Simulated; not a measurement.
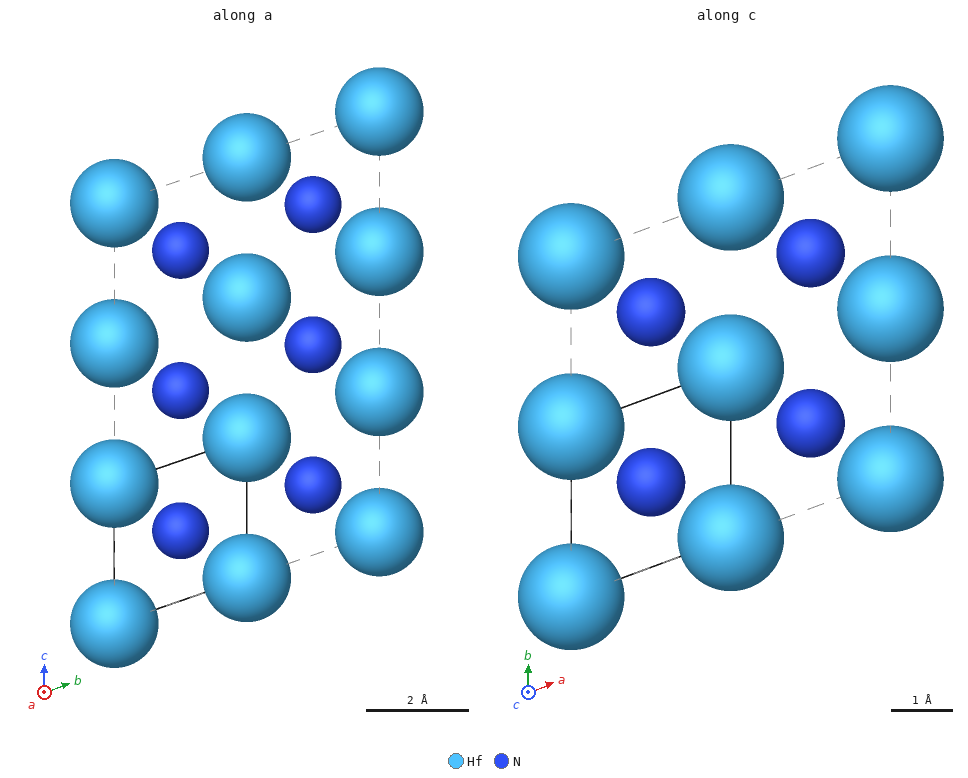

View along the a axis and along the c axis, drawn as a spheres-only model. A 2×2×3 array of cells is drawn; the simulation cell has the solid edges.

The run was set up as follows:
```yaml
crystal:
  lattice:
    - [0.0, 2.259, 2.292885]
    - [2.259, 0.0, 2.292885]
    - [2.259, 2.259, 0.0]
  atoms:
    - { symbol: Hf, position: [0.0, 0.0, 0.0] }
    - { symbol: "N", position: [0.5, 0.5, 0.5] }
basis:
  ecutwfc: 500
kpoints:
  mp_grid: { grid: [18, 18, 18] }
hamiltonian:
  xc: r2scan
scf:
  occupations: { method: gaussian, width: 0.15 }
output:
  forces: true
  stress: true
  eigenvalues: true
```
Run as:
```sh
dft run input.yaml --threads 1 --pin off --max-ram 2560MiB --backend cpu --events-out ev --progress --plain --runs-dir out
```

The numbers come from DFT r2SCAN, scalar-relativistic, plane waves, PAW, using a cutoff energy of 500 eV, 18×18×18 k-mesh, Gaussian smearing of 0.15 eV, no spin polarisation.

**What is the electronic character?**

No gap: in this calculation bands cross the Fermi level.

**Would the cell expand or shrink if it could?**

The computed pressure is -2.6 GPa (stretched: it would shrink). The stress isn't hydrostatic: its largest component is 7.0 GPa in size.

Starting structure: a structure as deposited in the Crystallography Open Database. The cell was then strained or its atoms displaced on purpose. The program was used for an electronic-structure calculation on it.

Run time: the r2SCAN single point behind this (2 atoms in its input) needed 58 s of wall time on one thread of Intel Xeon at 2.5 GHz (Skylake/Cascade Lake), with a peak memory of 0.59 GiB. The host was shared, so the time is rough. The program was a development build.
